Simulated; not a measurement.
**Single-point calculation of GaAs (part 1 of 2)**

- system: GaAs (32 atoms in the cell)
- method: DFT, LDA, plane waves, PAW, no spin polarisation

The structure derives from a Materials Project entry. It belongs to a series of runs on one base structure; here: the perfect crystal in a cell of 32 atoms.

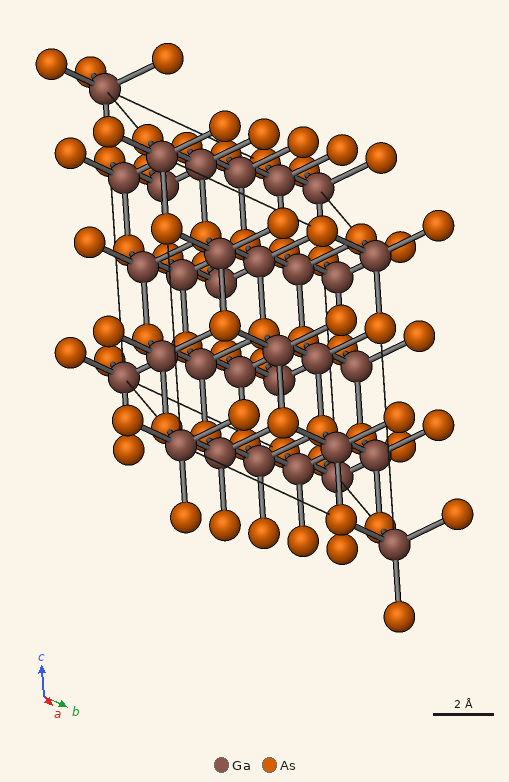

**Figure 1.** The structure (ball-and-stick view of the cell of the calculation, seen slightly off an axis; bonded neighbours outside the cell are drawn too). Near neighbours in the crystal (not all of them lie inside the picture): Ga has 4 As at 2.43 Å; As has 4 Ga at 2.43 Å.

## Summary

```csv
quantity,value
outcome,converged
space group (tolerance 0.01 Å),F-43m (216)
electrons treated,448
free energy,−135700.7411 eV
Fermi energy,8.482 eV
gap on the k-point mesh,0.49 eV
pressure,−0.03 GPa
largest force (length of the vector),under 0.001 eV/Å
hardware,"4 threads of Intel Xeon @ 2.10GHz (Emerald Rapids), 189 GiB of memory available, shared host"
wall time,50 s (CPU time 2.7 min)
peak memory,3.2 GiB
```

## Remarks

Settings noted for this run: the perfect crystal in a cell of 32 atoms. These settings are looser than, or depart from, a standard set-up, so the numbers are not reference values for this system.

## Input file
```yaml
crystal:
  lattice:
    - [-5.6033815718, -5.6033815718, 5.6033815718]
    - [5.6033815718, -5.6033815718, -5.6033815718]
    - [5.6033815718, 5.6033815718, 5.6033815718]
  atoms:
    - { symbol: Ga, position: [0.25, 0.75, 0.0] }
    - { symbol: Ga, position: [0.0, 0.75, 0.25] }
    - { symbol: Ga, position: [0.5, 0.5, 0.0] }
    - { symbol: Ga, position: [0.25, 0.5, 0.25] }
    - { symbol: Ga, position: [0.0, 0.5, 0.5] }
    - { symbol: Ga, position: [0.75, 0.75, 0.5] }
    - { symbol: Ga, position: [0.5, 0.75, 0.75] }
    - { symbol: Ga, position: [0.0, 0.0, 0.0] }
    - { symbol: Ga, position: [0.75, 0.25, 0.0] }
    - { symbol: Ga, position: [0.5, 0.25, 0.25] }
    - { symbol: Ga, position: [0.25, 0.25, 0.5] }
    - { symbol: Ga, position: [0.0, 0.25, 0.75] }
    - { symbol: Ga, position: [0.75, 0.5, 0.75] }
    - { symbol: Ga, position: [0.75, 0.0, 0.25] }
    - { symbol: Ga, position: [0.5, 0.0, 0.5] }
    - { symbol: Ga, position: [0.25, 0.0, 0.75] }
    - { symbol: As, position: [0.25, 0.75, 0.75] }
    - { symbol: As, position: [0.0, 0.75, 0.0] }
    - { symbol: As, position: [0.5, 0.5, 0.75] }
    - { symbol: As, position: [0.25, 0.5, 0.0] }
    - { symbol: As, position: [0.0, 0.5, 0.25] }
    - { symbol: As, position: [0.75, 0.75, 0.25] }
    - { symbol: As, position: [0.5, 0.75, 0.5] }
    - { symbol: As, position: [0.0, 0.0, 0.75] }
    - { symbol: As, position: [0.75, 0.25, 0.75] }
    - { symbol: As, position: [0.5, 0.25, 0.0] }
    - { symbol: As, position: [0.25, 0.25, 0.25] }
    - { symbol: As, position: [0.0, 0.25, 0.5] }
    - { symbol: As, position: [0.75, 0.5, 0.5] }
    - { symbol: As, position: [0.75, 0.0, 0.0] }
    - { symbol: As, position: [0.5, 0.0, 0.25] }
    - { symbol: As, position: [0.25, 0.0, 0.5] }
basis:
  ecutwfc: 420
  xc_grid: 2
kpoints:
  mp_grid: { grid: [3, 3, 3], shift: [0.0, 0.0, 0.0] }
hamiltonian:
  xc: lda
scf:
  occupations: { method: gaussian, width: 0.02 }
output:
  forces: true
  stress: true
  eigenvalues: true
  write_density: true
  write_potential: true
  elf: true
  volumetric_format: npy
```

Run as:
```bash
dft run input.yaml --threads 4 --pin off --max-ram 8192MiB --backend cpu --events-out ev --progress --plain --runs-dir out
```

## Log
```
Engine: dft, x86_64-unknown-linux-gnu
Pseudopotentials: kind: paw
Pseudopotential: Ga, paw, valence charge 13, recommended cutoff 420 eV (normal), Ga.paw
Pseudopotential: As, paw, valence charge 15, recommended cutoff 420 eV (normal), As.paw
Functional definition: SPW92
  exchange = slater_x
  correlation = pw_c
Crystal: 32 atoms, lattice volume = 703.737 Å³
Basis set: ecut = 420 eV, 13811 PW (Γ), exchange–correlation on 144×144×144 points (8 copies of the dense FFT grid, shifted against one another)
Bands: 269, of which v1, the nominal top of the filled ones, is band 224 counted from 1 (223 counted from 0)
Symmetry: 384 space group operations
Space group: F-43m (ITA 216), of the structure as read, at distance tolerance 8.9e-5 Å
k-points: 4 of 27 (time reversal used)
Non-local potential: Ga, projectors of the file, l = 0: 2, l = 1: 2, l = 2: 3, l = 3: 1
Non-local potential: As, projectors of the file, l = 0: 2, l = 1: 2, l = 2: 3, l = 3: 1
PAW form: soft (Blöchl's): semilocal exchange-correlation on the pseudo side does not see the compensation charge
PAW frozen core: Ga, regenerated for the run's functional, and the local potential with it (the file was generated under x = pbe(κ = 0.804, μ = 0.2195149727645171), c = pbe(β = 0.06672455060314922))
PAW frozen core: As, regenerated for the run's functional, and the local potential with it (the file was generated under x = pbe(κ = 0.804, μ = 0.2195149727645171), c = pbe(β = 0.06672455060314922))
PAW one-centre angular grid: Ga, 590 points (default); XC on 64 Gauss nodes
PAW one-centre angular grid: As, 590 points (default); XC on 64 Gauss nodes
Initial density: superposition of atomic densities (neutral atoms: chi_scale 0, normalization atom), corrected by the library's trained network
Initial wavefunctions: pseudopotential atomic-orbital guess
Functional: x = slater, c = lda
SCF iter   1: F=—  HF=-135700.796579 eV  |F-HF|=—  |Δ(HF+E_count)|=         —  Δρ=5.28e-3  dr2=1.22e-1  ethr=1.77e-3  ⟨swp⟩=5.8  Hψ=3504  notcnv=0  defer=37
preconditioner: auto → Resta (q_TF=auto, 2.530 Å⁻¹)  ε∞=3.7  [insulator: Δε(μ)=0.459 eV  Ē_g=14.572 eV  σ=0.020 eV  W_gap=1.00  n_scr=200 (ndim 8)  ℏωp=23.8 eV  f_vac=0.083  D(μ)=0.00/eV (n_scr^D=0)  ε∞_Penn≈3.7]
SCF iter   2: F=—  HF=-135700.745147 eV  |F-HF|=—  |Δ(HF+E_count)|=   5.14e-2  Δρ=2.82e-3  dr2=3.12e-2  ethr=2.71e-5  ⟨swp⟩=3.0  Hψ=2159  notcnv=0  defer=157
SCF iter   3: F=—  HF=-135700.741062 eV  |F-HF|=—  |Δ(HF+E_count)|=   4.08e-3  Δρ=6.03e-4  dr2=2.11e-3  ethr=6.97e-6  ⟨swp⟩=2.0  Hψ=1108  notcnv=0  defer=157
SCF iter   4: F=—  HF=-135700.741053 eV  |F-HF|=—  |Δ(HF+E_count)|=   9.07e-6  Δρ=1.45e-4  dr2=2.19e-4  ethr=4.71e-7  ⟨swp⟩=2.0  Hψ=1815  notcnv=0  defer=157
SCF iter   5: F=—  HF=-135700.740937 eV  |F-HF|=—  |Δ(HF+E_count)|=   1.16e-4  Δρ=8.06e-5  dr2=3.83e-5  ethr=4.88e-8  ⟨swp⟩=2.0  Hψ=1814  notcnv=0  defer=157
SCF iter   6: F=—  HF=-135700.741115 eV  |F-HF|=—  |Δ(HF+E_count)|=   1.77e-4  Δρ=2.61e-5  dr2=3.98e-6  ethr=8.55e-9  ⟨swp⟩=2.0  Hψ=1495  notcnv=0  defer=157
SCF iter   7: F=—  HF=-135700.741114 eV  |F-HF|=—  |Δ(HF+E_count)|=   9.98e-7  Δρ=7.16e-6  dr2=2.57e-7  ethr=8.89e-10  ⟨swp⟩=2.0  Hψ=1815  notcnv=0  defer=157
SCF iter   8: F=-135700.741113 eV  HF=-135700.741113 eV  |F-HF|=4.80e-9  |Δ(HF+E_count)|=   2.83e-8  Δρ=1.34e-6  dr2=9.99e-9  ethr=2.23e-11  ⟨swp⟩=12.5  Hψ=7726  notcnv=0
SCF 1 converged in 8 iterations: F = -135700.741113 eV  dr2 = 9.99e-9
  greatest PAW one-centre occupation: 0.999 electrons in one spin orbital (limit 2), on the As atom at site 31 (counted from 0), in its partial waves of l = 2
```

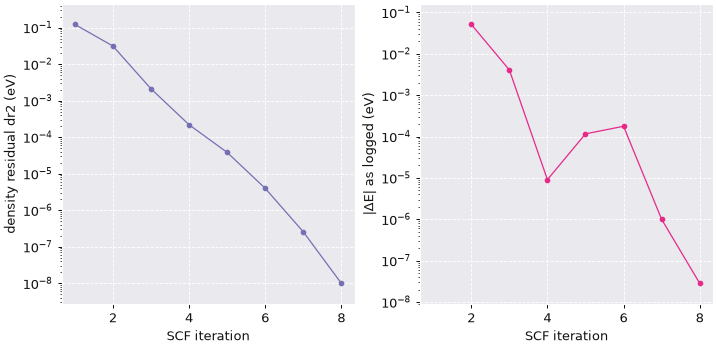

**Figure 2.** Convergence of the self-consistent field: density residual dr2 and size of the energy change against the SCF iteration. The residual falls at every step.

```
SCF converged after 8 iterations
Free energy (F): -135700.741113 eV
Harris-Foulkes:  -135700.741113 eV  (|F-HF|=4.80e-9)
Internal energy: -135700.741113 eV  (E = F + TS)
E sigma→0 (E₀):  -135700.741113 eV
Fermi energy:    8.481557 eV
--- Per-component energies (eV) ---
  E_band       = -5040.657806
  E_kinetic    = 3534.968130
  E_local      = -62203.955756  (includes V_loc(G=0)·N_el)
  E_nonlocal   = -3817.252818
  E_hartree    = 31331.613259
  E_xc         = -2373.136562
  E_vxc        = -2222.498119  (∫ρ·V_xc dr)
  E_paw        = -58666.436752  (= ΣΔE_a)
  E_vpaw       = -2995.149280  (= ΣTr[D̂ρ^β])
  E_aug_tail   = -0.001706  (compensation charges beyond the density's cutoff)
  E_ewald      = -43567.398267
  E_core_change = 60.859359  (= ΣΔE_core)
  E_smearing   = -0.000000  (= −TS)
  E_closure    = 0.000000  (closes the sum)
  Σ components = -135700.741113   (vs F -135700.741113, Δ=0.00e0)
--- Forces (eV/Å), atoms counted from 1 ---
  atom   1  Ga    -0.00000000     0.00000000     0.00000000
  atom   2  Ga    -0.00000000    -0.00000000    -0.00000000
  atom   3  Ga    -0.00000000    -0.00000000    -0.00000000
  atom   4  Ga    -0.00000000     0.00000000     0.00000000
  atom   5  Ga    -0.00000000     0.00000000    -0.00000000
  atom   6  Ga    -0.00000000    -0.00000000     0.00000000
  atom   7  Ga    -0.00000000    -0.00000000    -0.00000000
  atom   8  Ga    -0.00000000    -0.00000000    -0.00000000
  atom   9  Ga    -0.00000000    -0.00000000    -0.00000000
  atom  10  Ga    -0.00000000    -0.00000000    -0.00000000
  atom  11  Ga    -0.00000000    -0.00000000     0.00000000
  atom  12  Ga    -0.00000000    -0.00000000    -0.00000000
  atom  13  Ga    -0.00000000     0.00000000     0.00000000
  atom  14  Ga    -0.00000000    -0.00000000    -0.00000000
  atom  15  Ga    -0.00000000    -0.00000000    -0.00000000
  atom  16  Ga    -0.00000000     0.00000000     0.00000000
  atom  17  As     0.00000000    -0.00000000     0.00000000
  atom  18  As     0.00000000    -0.00000000    -0.00000000
  atom  19  As     0.00000000     0.00000000    -0.00000000
  atom  20  As     0.00000000     0.00000000     0.00000000
  atom  21  As     0.00000000    -0.00000000    -0.00000000
  atom  22  As     0.00000000     0.00000000     0.00000000
  atom  23  As     0.00000000     0.00000000     0.00000000
  atom  24  As     0.00000000    -0.00000000    -0.00000000
  atom  25  As     0.00000000     0.00000000     0.00000000
  atom  26  As     0.00000000     0.00000000    -0.00000000
  atom  27  As     0.00000000     0.00000000    -0.00000000
  atom  28  As     0.00000000    -0.00000000    -0.00000000
  atom  29  As     0.00000000     0.00000000     0.00000000
  atom  30  As     0.00000000     0.00000000     0.00000000
  atom  31  As     0.00000000     0.00000000     0.00000000
  atom  32  As     0.00000000     0.00000000    -0.00000000
  max |Σ_I F_I| component: 1.55e-16 eV/Å
--- Stress (GPa, compression-positive) ---
       -0.033248      -0.000000       0.000000
        0.000000      -0.033248       0.000000
        0.000000      -0.000000      -0.033248
  P = ⅓ Tr σ = -0.0332 GPa (-0.332 kbar)
--- Band table (eV) ---
```
